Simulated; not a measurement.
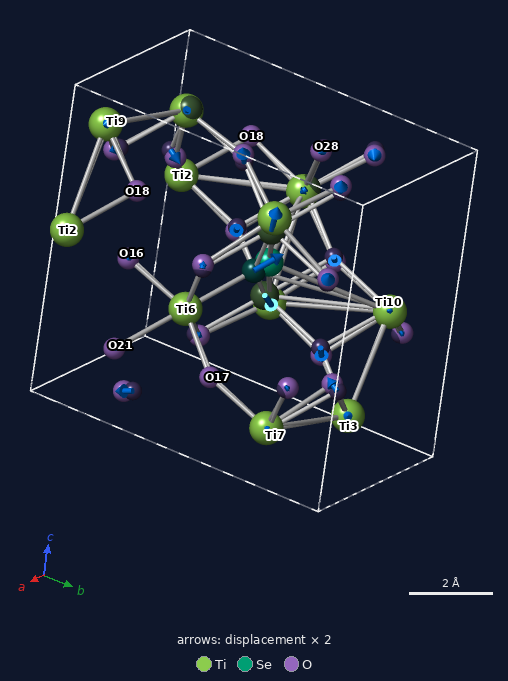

This is a relaxation of a defect cell of composition Ti10SeO19. The starting structure is drawn faded, the final one solid; blue arrows show the displacements, 2 times their true length.

Style: ball-and-stick. Shown: the cell of the calculation (origin shifted), slightly off an axis.

Level of theory: DFT PBEsol, scalar-relativistic, plane waves, PAW. Settings: plane-wave cutoff 420 eV; k-point mesh 2 × 2 × 2; occupations gaussian; smearing width 0.02 eV; mesh shifted by (0.5, 0.5, 0.5); no spin polarisation; atoms relaxed in a fixed cell; force threshold 0.03 eV/Å; at most 40 steps.

What did the optimiser do to the structure, and how much energy did it gain?

The largest moves, 0.43 Å, are those of Ti and Se atoms. By element the largest moves are Se 0.43 Å, Ti 0.43 Å, O 0.31 Å. The cell doesn't change. Some distances before and after: Se–Ti 1.983 → 2.403 Å, Se–Ti 1.928 → 2.295 Å, Ti–Ti 3.043 → 3.387 Å, Se–Ti 3.863 → 3.533 Å. Bond angles that change, for instance: Ti–Se–Ti 155.6° → 175.5°, Ti–O–Ti 155.6° → 140.3°, Ti–O–Ti 102.2° → 113.6°. Over 7 accepted moves (10 points after the start) the energy falls by 6.457 eV per cell of the calculation. Largest force component: 14 eV/Å at the start, 0.029 eV/Å at the end. The line search rejected the trial steps at points 5, 7 of the run, counted from 0. 1 step only repeated the SCF at the same geometry.

Limits of the set-up: the periodic images lie only 7.6 Å apart, so the values are limited by the cell's size.

The PBEsol relaxation behind this (30 atoms in its input) took 69 s on 8 threads of Arm Neoverse V1, with a peak memory of 1.3 GiB. Command: `dft run input.yaml --threads 8 --pin off --max-ram 16384MiB --backend cpu --events-out ev --progress --plain --runs-dir out`. The host was shared, so the time is rough. The program was a development build.
